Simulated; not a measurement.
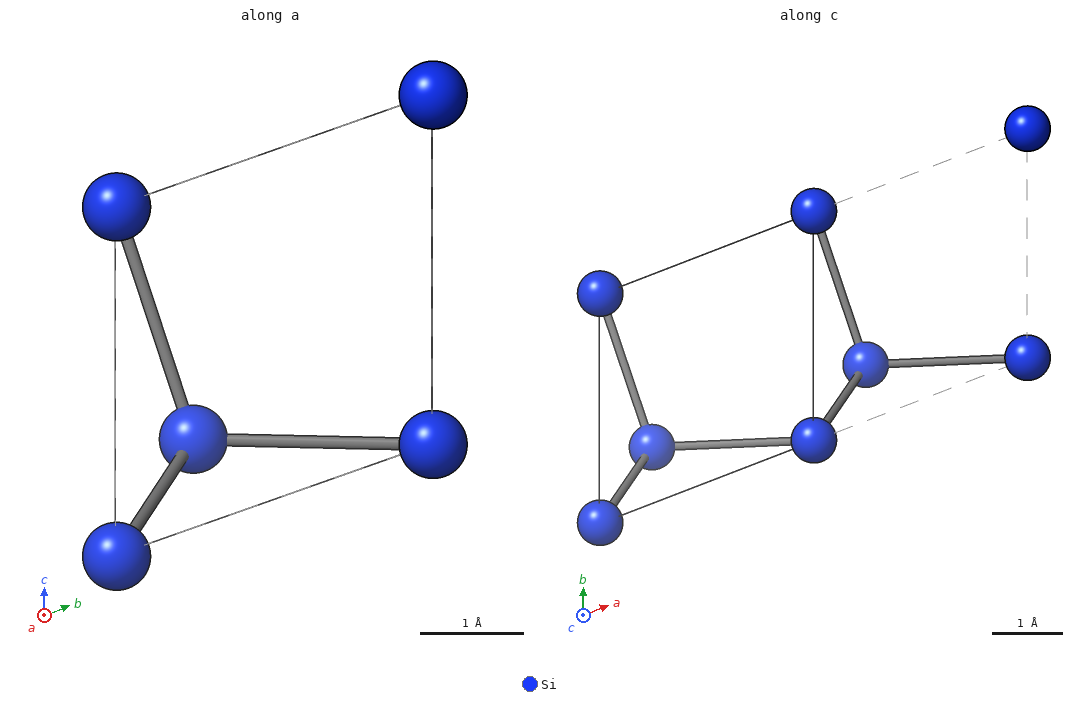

Drawn in the ball-and-stick manner and seen along the a axis and along the c axis. The picture spans 2×1×1 cells, one simulation cell being drawn with solid lines.

This input was run:
```yaml
crystal:
  lattice:
    - [0.0813913802, 2.7221197378, 2.7221197378]
    - [2.7221197378, 0.0813913802, 2.7221197378]
    - [2.8035111179, 2.8035111179, -1.0e-10]
  atoms:
    - { symbol: Si, position: [0.2462513698, 0.2462513698, 0.2537486302] }
    - { symbol: Si, position: [0.0037486302, 0.0037486302, -0.0037486302] }
kpoints:
  mp_grid: { grid: [8, 8, 8] }
  band_path:
    path:
      - [0.0, 0.0, 0.0]
      - [0.5, 0.0, 0.5]
      - [0.625, 0.25, 0.625]
      - [0.375, 0.375, 0.75]
      - [0.5, 0.5, 0.5]
      - [0.5, 0.25, 0.75]
      - [0.5, 0.5, 0.0]
    npoints: 1
hamiltonian:
  xc: r2scan
scf:
  occupations: { method: fermi_dirac, width: 0.02 }
  n_extra_bands: 4
output:
  forces: true
  stress: true
  eigenvalues: true
```
Run as:
```sh
dft run input.yaml --threads 4 --pin off --max-ram 5529MiB --backend cpu --events-out ev --progress --plain --runs-dir out
```

Setup: DFT, r2SCAN, plane waves, PAW; 500 eV cutoff, k-grid 8×8×8, Fermi-Dirac smearing of 0.02 eV, no spin polarisation.

What is the electronic character?

A semiconductor at this level, with a gap of 0.17 eV, indirect; the smallest direct gap is 2.11 eV.

What is the pressure at this volume?

The computed pressure is 0.1 GPa, close to zero. The stress isn't hydrostatic: its largest component is 4.9 GPa in size.

It derives from a structure listed in the Materials Project. The cell was then strained or its atoms displaced on purpose. A calculation with the program used it as input.

Time and hardware: the r2SCAN single point behind this (2 atoms in its input) took 0.73 s (wall time) on 4 threads of AMD EPYC 9R45 (Zen 5), with a peak memory of 0.51 GiB. The host was shared with other jobs. The program was a development build.
